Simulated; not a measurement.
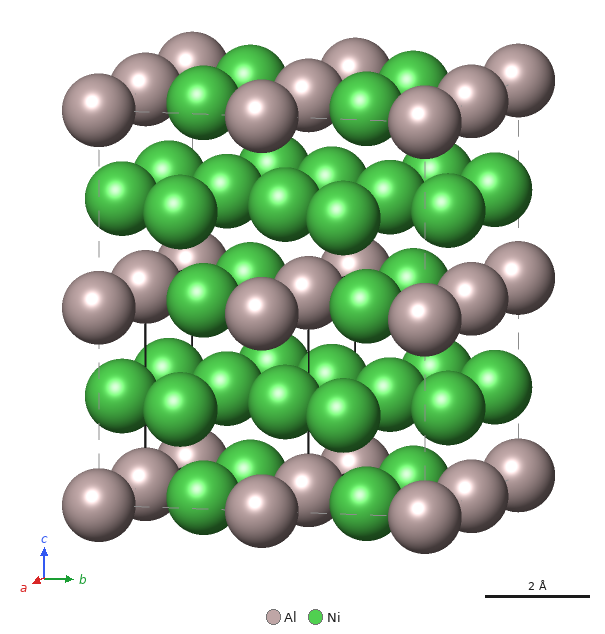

Spheres-only representation of a periodic structure, projected slightly off an axis. One conventional unit cell is drawn solid; the view covers 2×2×2 cells. Cell: a = 3.281 Å, b = 3.281 Å, c = 3.852 Å, α = 90.00°, β = 90.00°, γ = 90.00°.

Describe the arrangement of the atoms.

The formula is AlNi3. It takes space group P4/mmm (No. 123) on a primitive tetragonal lattice. With Z = 1, the cell contains 1 Al, 3 Ni. The coordination shell of Al holds twelve Ni in a distorted cuboctahedral arrangement at about 2.3 to 2.5 Å. The Ni atoms are each bonded to eight Ni and four Al in a distorted cuboctahedral arrangement (about 2.3 to 2.5 Å to Ni, 2.3 to 2.5 Å to Al).

Origin of the cell: a structure listed in the Materials Project. The cell was then strained or its atoms displaced on purpose. A calculation with the program used it as input.

At this level of theory the cell isn't at rest (compressed, at 22 GPa), so its distances can differ from those at equilibrium, the more so the softer the solid.

The PBE single point behind this (4 atoms in its input) took 5.4 min on 2 threads of Intel Xeon at 2.5 GHz (Skylake/Cascade Lake), with a peak memory of 0.88 GiB. The host was shared, and the program was a development build.
